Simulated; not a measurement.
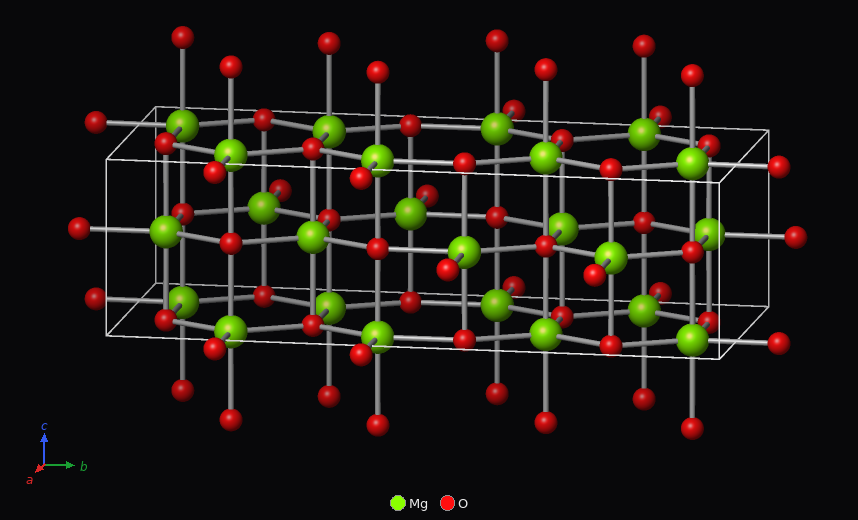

The image is a ball-and-stick drawing of a crystal, viewed slightly off an axis. The conventional unit cell is drawn as a box. A few atoms beyond the faces are included.

MgO, space group Ibam (No. 72), a = 6.123 Å, b = 14.403 Å, c = 4.159 Å, α = 90.00°, β = 90.00°, γ = 90.00°. The structure was taken from a structure listed in the Materials Project. Earlier steps of the study, as a rule a relaxation of our own, may have changed the cell and positions, so they can lie some per cent off the listed ones. It went into a calculation with the program.

This one geometry was computed with an electronic-structure code (DFT, plane waves, PAW) at four levels of theory: HSE06, PBE0, r2SCAN and PBE. It was relaxed beforehand with r2SCAN.

Question: Which level gives the highest pressure at this volume, and what does that say about its equilibrium volume?

Answer: Highest: PBE (4.2 GPa), which points to the largest equilibrium volume. Lowest, with the smallest volume: HSE06 (-0.1 GPa), PBE0 (-0.1 GPa) and r2SCAN (0.0 GPa). Levels within 0.5 GPa of each other can't be told apart.

Question: How does the band gap change with the level of theory?

Answer: PBE: a gap of 3.21 eV, direct; r2SCAN: a gap of 3.75 eV, direct; HSE06: a gap of 4.75 eV, direct; PBE0: a gap of 5.46 eV, direct.

Question: Collect the results in a table.

Answer:
| level | cutoff (eV) | k-mesh of the run's cell | gap (eV) | pressure (GPa) |
| --- | --- | --- | --- | --- |
| HSE06 | 420 | 4×4×4 | 4.75 | -0.1 |
| PBE0 | 420 | 4×4×4 | 5.46 | -0.1 |
| r2SCAN | 500 | 8×8×8 | 3.75 | 0.0 |
| PBE | 420 | 8×8×8 | 3.21 | 4.2 |

Gaps are taken on the k-mesh, the band path or extra points of each run.

Wall time of the runs with 16 atoms in the input: r2SCAN single point, 13 s; PBE band structure, 22 s; HSE06 single point, 91 s; PBE0 single point, 2.3 min. They ran on one NVIDIA H100 GPU, with 2 threads of AMD EPYC 7R13 (Zen 3). The times give a sense of scale, and aren't a controlled comparison. The hosts were shared, and the program was a development build.
